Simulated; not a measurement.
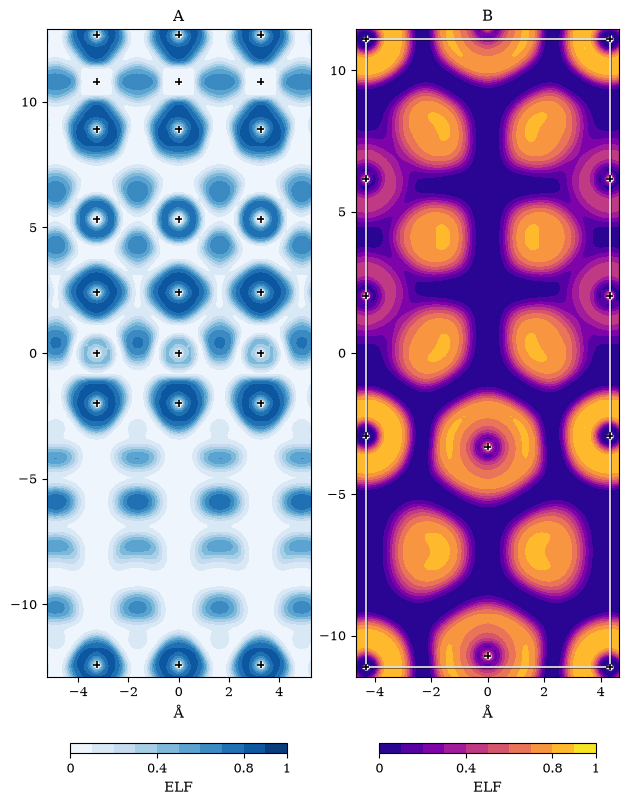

The ELF of 2 systems, each on a plane through atoms (crosses mark nuclei in the plane).

The calculation used DFT PBE, scalar-relativistic, plane waves, PAW.

System 1: Cs3Bi2I9, the (010) plane of the conventional cell. Space group P6₃/mmc.

```xyz
28
Lattice="8.6373 0.0000 0.0000 -4.3187 7.4802 0.0000 0.0000 0.0000 22.2278" Properties=species:S:1:pos:R:3 pbc="T T T"
Cs    0.0000    4.9868    1.4633
Cs    4.3187    2.4934   12.5771
Cs    0.0000    4.9868    9.6506
Cs    4.3187    2.4934   20.7645
Cs    0.0000    0.0000    5.5569
Cs    0.0000    0.0000   16.6708
Bi    0.0000    4.9868   18.7353
Bi    4.3187    2.4934    7.6215
Bi    0.0000    4.9868   14.6063
Bi    4.3187    2.4934    3.4924
I     4.3187    5.0078    1.8609
I    -2.1776    6.2440   12.9748
I     2.1411    1.2362    1.8609
I     0.0000    2.4723   12.9748
I     6.4962    1.2362    1.8609
I     2.1776    6.2440   12.9748
I     2.1411    1.2362    9.2530
I    -2.1776    6.2440   20.3669
I     4.3187    5.0078    9.2530
I     2.1776    6.2440   20.3669
I     6.4962    1.2362    9.2530
I     0.0000    2.4723   20.3669
I     0.0000    7.4637    5.5569
I     2.1736    3.7319   16.6708
I    -2.1451    3.7483    5.5569
I     4.3187    0.0165   16.6708
I     2.1451    3.7483    5.5569
I     6.4638    3.7319   16.6708
```

System 2: MgScAlO4, the (100) plane of the conventional cell. Space group R3m; a structure from a database of computed crystals, not necessarily the ambient phase.

```
Mg Sc Al O
1.0
     3.26689    0.00000    0.00000
    -1.63345    2.82921    0.00000
     0.00000    0.00000   25.07434
Mg Sc Al O
3 3 3 12
Direct
  0.66667 0.33333 0.11610
  0.33333 0.66667 0.44943
  0.00000 0.00000 0.78276
  0.66667 0.33333 0.32874
  0.33333 0.66667 0.66207
  0.00000 0.00000 0.99540
  0.00000 0.00000 0.21329
  0.66667 0.33333 0.54663
  0.33333 0.66667 0.87996
  0.66667 0.33333 0.21259
  0.33333 0.66667 0.54592
  0.00000 0.00000 0.87925
  0.00000 0.00000 0.13813
  0.66667 0.33333 0.47146
  0.33333 0.66667 0.80480
  0.66667 0.33333 0.03639
  0.33333 0.66667 0.36972
  0.00000 0.00000 0.70306
  0.00000 0.00000 0.28780
  0.66667 0.33333 0.62113
  0.33333 0.66667 0.95446
```

### Which map belongs to which system?

Panel A is system 2, MgScAlO4: the plane holds Mg, Sc, Al and O. Al–O (1.88 Å): the ELF peaks at about 0.85 in the valence shell of O, 0.7 Å from its nucleus, and is about 0.80 at the midpoint. Panel B is system 1, Cs3Bi2I9: the plane holds Cs, Bi and I.

Timing: of two timed runs behind this (PBE cell relaxation; inputs of 7 to 28 atoms), the shorter needed 28 s of wall time and the longer 7.5 min, on 4 to 8 threads of AMD EPYC 9R14 (Zen 4) or Intel Xeon Platinum 8488C (Sapphire Rapids). Launch command of the longer: `dft run input.yaml --threads 8 --pin off --max-ram 22528MiB --backend cpu --events-out ev --progress --plain --runs-dir out`. The hosts were shared with other jobs. The program was a development build.
